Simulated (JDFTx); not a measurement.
**Energy of ZrC along an even scaling of the cell**

System: ZrC (Fm-3m, 2 atoms in the cell).
Method: Kohn-Sham DFT of a periodic cell, PBEsol, PseudoDojo-SR-PBEsol-0.4.1-standard, no spin polarisation (JDFTx 1.7.0 (patched build)).

The 7 runs differ only in the geometry, by an even scaling of the cell at fixed fractional positions. The structure derives from an entry of the Crystallography Open Database.

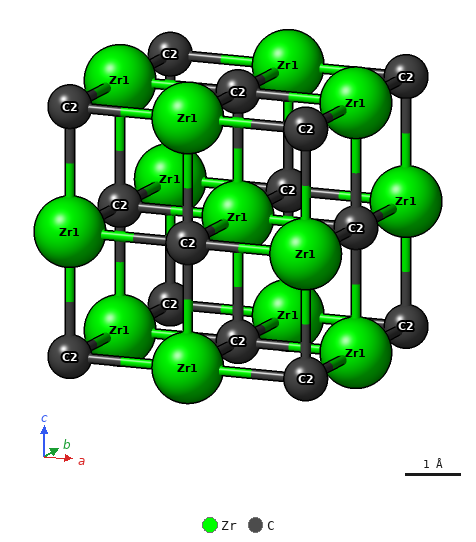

Figure 1. The structure of run 4 (ball-and-stick view of the cell 4 times as large as that of the calculation, set on its symmetry axes, seen slightly off an axis; atoms are numbered from 1 in the order of the input). An atom can appear more than once, as a periodic image.

### Input of run 4
```
lattice \
    0.0000000000     4.4692022847     4.4692022847 \
    4.4692022847     0.0000000000     4.4692022847 \
    4.4692022847     4.4692022847     0.0000000000
coords-type Lattice
ion Zr     0.5000000000     0.5000000000     0.5000000000 1
ion C      0.0000000000     0.0000000000     0.0000000000 1

ion-species pseudo/Zr.upf
ion-species pseudo/C.upf
elec-cutoff 41 328
elec-ex-corr gga-PBEsol
kpoint-folding 10 10 10
elec-smearing Fermi 0.0018374661
elec-n-bands 14
electronic-SCF nIterations 100 energyDiffThreshold 1e-09
electronic-minimize nIterations 30 energyDiffThreshold 1e-7
forces-output-coords Cartesian

dump-name run.$VAR
dump End Ecomponents EigStats BandEigs Kpoints Forces Stress ElecDensity Dtot KEdensity
```

Command:
```bash
jdftx -c 1 -i ZrC.in -o ZrC.out
```

Run 5 differs from it as follows:
```diff
-    0.0000000000     4.4692022847     4.4692022847 \
-    4.4692022847     0.0000000000     4.4692022847 \
-    4.4692022847     4.4692022847     0.0000000000
+    0.0000000000     4.4988005134     4.4988005134 \
+    4.4988005134     0.0000000000     4.4988005134 \
+    4.4988005134     4.4988005134     0.0000000000
```

### Results, with one run withheld

| run | volume per atom (Å³) | free energy per atom, from the lowest run given (meV) | pressure (GPa) |
| --- | --- | --- | --- |
| 1 | 12.434 | 5.45 | 5.90 |
| 2 | 12.699 | 0.00 | 0.67 |
| 3 | 12.963 | 2.76 | −4.05 |
| 4 | 13.228 | 12.91 | −8.30 |
| 5 | 13.493 | ? | ? |
| 6 | 13.757 | 52.53 | −15.56 |
| 7 | 14.022 | 80.74 | −18.66 |

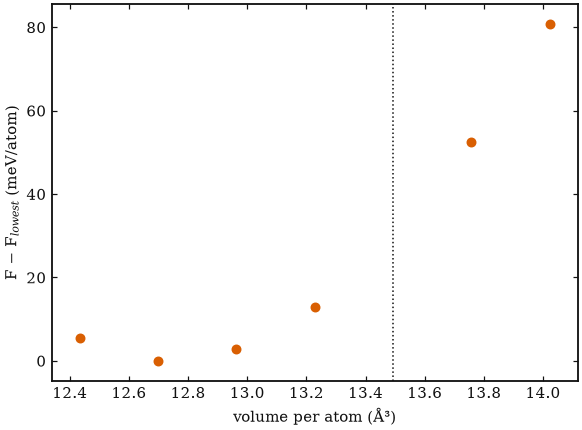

Figure 2. Free energy per atom of the runs given; the dotted line marks run 5.

Fit the runs given and predict run 5.

A cubic polynomial in V^(−2/3) (the Birch–Murnaghan form), fitted to the 6 runs given, misses them by at most 0.02 meV per atom. With x = V^(−2/3) − 0.17936 Å⁻², it reads F = 9.8636 − 4990.8 x + 6.2472e+05 x² + 1.8868e+05 x³ (meV per atom). At run 5 it gives 29.77 meV per atom, and the run itself gives 29.72. The slope of the fit gives a pressure −dF/dV of −12.06 GPa there, and the run prints −12.12 GPa. The two needn't agree exactly: the fit is approximate, and the printed stress carries an error of its own. The fit has its minimum at 12.738 Å³ per atom, where V d²F/dV² gives 236 GPa: the bulk modulus at this level, since symmetry fixes the shape and the positions.

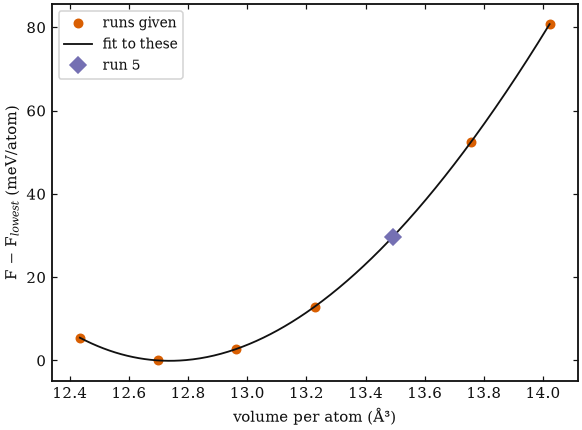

Figure 3. The fit and the withheld run.

### Some lines of the output (run 5)
```
[...]
unit cell volume = 182.104
     Etot =      -53.1790387407554448
        F =      -53.1791385061011823
	HOMO-LUMO gap: +0.002935
	Optical gap  : +0.023498 at state 28 ( [ +0.000000 +0.400000 +0.500000 ] spin 0 )
```

Cost: 7 timed runs behind this (PBEsol equation of state; inputs of 2 atoms) took 29 to 38 s of wall time each (median 36 s), on one thread of Intel Xeon 6975P-C (Granite Rapids). The hosts were shared with other jobs, which can slow a run.
